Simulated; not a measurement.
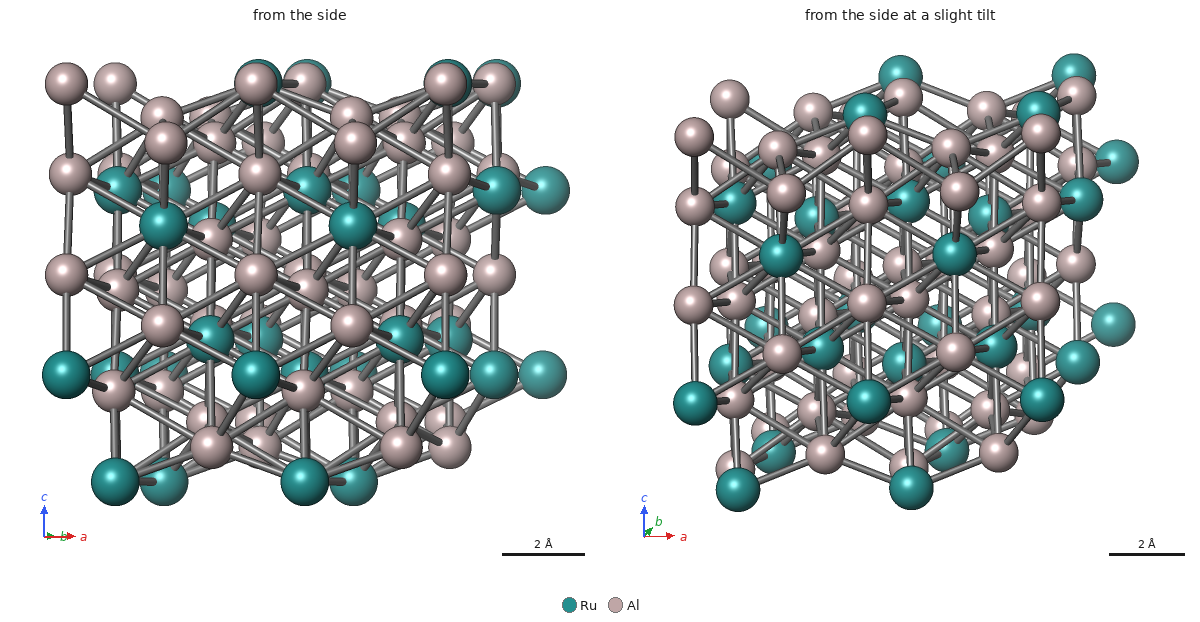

A ball-and-stick picture of a periodic slab, seen from the side and from the side at a slight tilt. The surface normal points up in side views; the vacuum is left out. 2×2 cells are drawn in the plane, with atoms at the edges repeated.

The cell holds 12 Al, 6 Ru. The slab was cut from bulk Al2Ru (Fddd).

Are the two faces alike, and what ends them?

The top face ends in Al and Ru, the bottom face in Al and Ru. The two faces are alike.

How far does the slab extend along the normal?

About 10 Å from the lowest to the highest atom.

On which plane does the slab lie?

(1 1 1).

Electronic-structure method: DFT PBE, scalar-relativistic, plane waves, PAW. Parameters: a cutoff energy of 420 eV, Brillouin-zone sampling on an 8×7×1 mesh, Gaussian smearing of 0.05 eV, no spin polarisation.

Work functions?

4.24 eV on both faces.

The structure comes from a structure listed in the Materials Project, from which, or from its relaxed cell, a slab was cut. The atoms were relaxed in a fixed cell with the program, DFT PBE, scalar-relativistic, plane waves, PAW.

Run time: the PBE relaxation behind this (18 atoms in its input) took 5.3 min of wall time on 2 threads of Intel Xeon 6975P-C (Granite Rapids), with a peak memory of 1.5 GiB. The command was `dft run input.yaml --threads 2 --pin off --max-ram 5120MiB --backend cpu --events-out ev --progress --plain --runs-dir out`. The host was shared, and the program was a development build.
